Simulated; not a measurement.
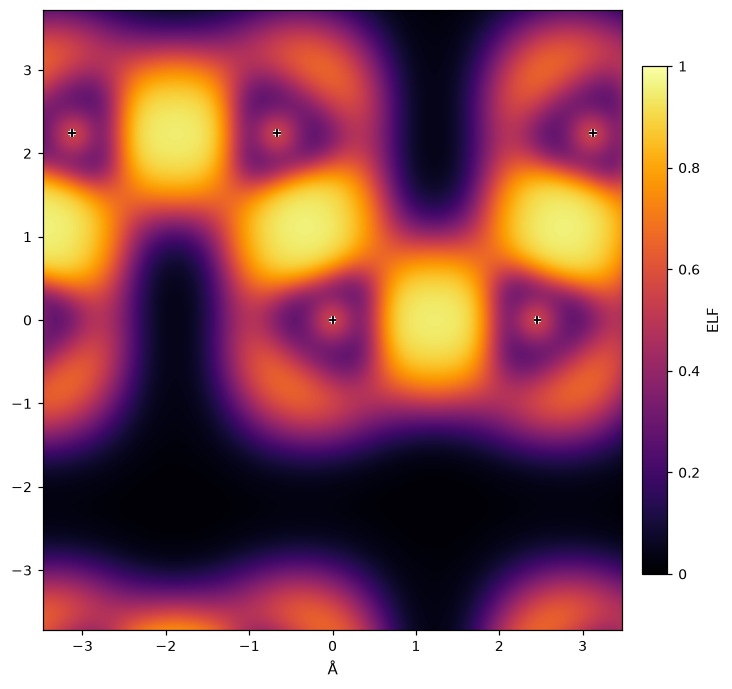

The electron localisation function on a plane through atoms (crosses mark nuclei in the plane).

Level of theory: DFT PBE, scalar-relativistic, plane waves, PAW.

Candidates:
A. Si, a = 3.89 Å, b = 3.89 Å, c = 6.25 Å, α = 90.00°, β = 90.00°, γ = 120.00°. Space group P6₃/mmc; a point of a scan over the structure, not its minimum; a structure from a database of computed crystals, not necessarily the ambient phase; changed on purpose from its base cell (shift of Si1 along [0 0 1], its symmetry partners moved alike: -0.060 A in the relaxed cell; c/a of the conventional cell at fixed volume 1.6097); not relaxed (largest force 1.1 eV/Å); PAW files of the earlier set (soft_1).
B. MgO, a = 3.28 Å, b = 3.28 Å, c = 10.51 Å, α = 90.00°, β = 90.00°, γ = 120.00°. Space group P6₃mc; a cell that goes back to a database of computed crystals (as listed there, or changed since), not necessarily the ambient phase; PAW files of the earlier set (soft_1).

Which system is this?

Candidate A: Si on the (110) plane of the conventional cell, which holds Si. Si–Si (2.34 Å): the ELF peaks at about 0.95 between the atoms. Si–Si (2.46 Å): the ELF peaks at about 0.95 between the atoms.

Run times: of two timed runs behind this (PBE single point; inputs of 4 to 8 atoms), the shorter took 5.6 s of wall time and the longer 14 s, on 2 threads of Arm Neoverse N1. Launch command: `dft run input.yaml --threads 2 --pin off --max-ram 4096MiB --backend cpu --events-out ev --progress --plain --runs-dir out`. The hosts were shared, so the times are rough. The program was a development build.
